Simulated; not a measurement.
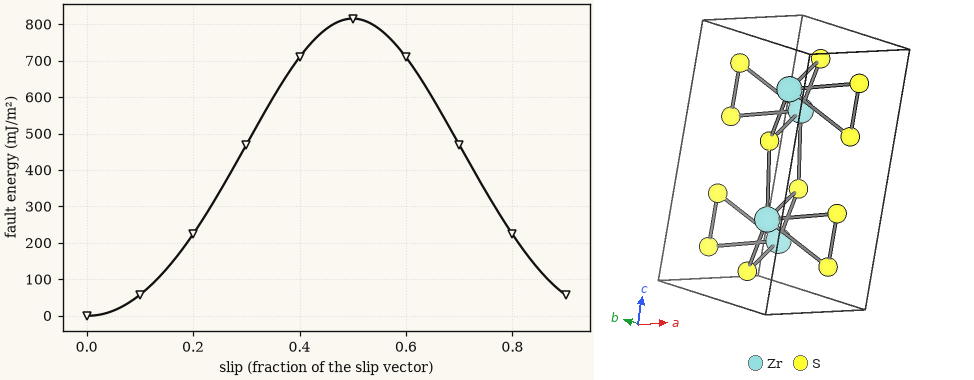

The plot gives the computed fault energy against slip for ZrS₃, space group P2_1/m (No. 11). The cell is drawn beside the plot.

Starting cell:
```
CELL_PARAMETERS angstrom
0.00000 -3.60162 0.00000
-3.93568 0.00000 -9.03010
10.16022 0.00000 0.02409
ATOMIC_POSITIONS crystal
Zr 0.25000 0.34754 0.31561
Zr 0.25000 0.34754 0.81561
Zr 0.75000 0.65246 0.68439
Zr 0.75000 0.65246 0.18439
S 0.25000 0.82476 0.85366
S 0.25000 0.82476 0.35366
S 0.75000 0.17524 0.14634
S 0.75000 0.17524 0.64634
S 0.75000 0.55454 0.39623
S 0.75000 0.55454 0.89623
S 0.25000 0.44546 0.60377
S 0.25000 0.44546 0.10377
S 0.75000 0.17542 0.35107
S 0.75000 0.17542 0.85107
S 0.25000 0.82458 0.64893
S 0.25000 0.82458 0.14893
```

Calculation: rigid slide of a crystal across a plane by tilting cell vector c, one fault a cell, unrelaxed, by plane-wave density functional theory with PAW datasets, free energies less that of the undisturbed cell; scalar-relativistic. Level: PBEsol, no spin polarisation.

wave cutoff 420 eV; k mesh 7×3×3; occupations Gaussian; smearing width 0.05 eV; k shift (0, 0, 0) (mesh steps); start relaxed; height of the cut 0 (fraction of cell vector c); slip vector (1, 0) (multiples of cell vectors a and b).

The points at slip 0.6, 0.7, 0.8 and 0.9 follow from computed ones by symmetry.

From this curve and the settings, what does the calculation give for the shear traction and gap on the k mesh at the same points?

The shear traction goes from 0.00 GPa at slip 0.0 to −3.16 GPa at 0.9, not monotonically, with a high of 7.27 GPa at 0.3 and a low of −7.27 GPa at 0.7. The gap on the k mesh stays open and runs from 0.957 eV at slip 0.0 to 0.874 eV at 0.9, with its least value, 0.686 eV, at 0.5.

```
slip (fraction of the slip vector)  shear traction (GPa)  gap on the k mesh (eV)
                               0.0                  0.00                   0.957
                               0.1                  3.16                   0.874
                               0.2                  5.96                   0.801
                               0.3                  7.27                   0.809
                               0.4                  5.44                   0.750
                               0.5                  0.00                   0.686
                               0.6                 -5.44                   0.750
                               0.7                 -7.27                   0.809
                               0.8                 -5.96                   0.801
                               0.9                 -3.16                   0.874
```

Limits of the calculation: odd k mesh can miss points on the zone edge.

Timing: 6 of the runs behind this (PBEsol single point; inputs of 16 atoms) needed 19 to 24 s of wall time each (median 22 s), on 2 threads of Arm Neoverse V2. Launch command: `dft run input.yaml --threads 2 --pin off --max-ram 5120MiB --backend cpu --events-out ev --progress --plain --runs-dir out`. The hosts were shared with other jobs. The program was a development build.
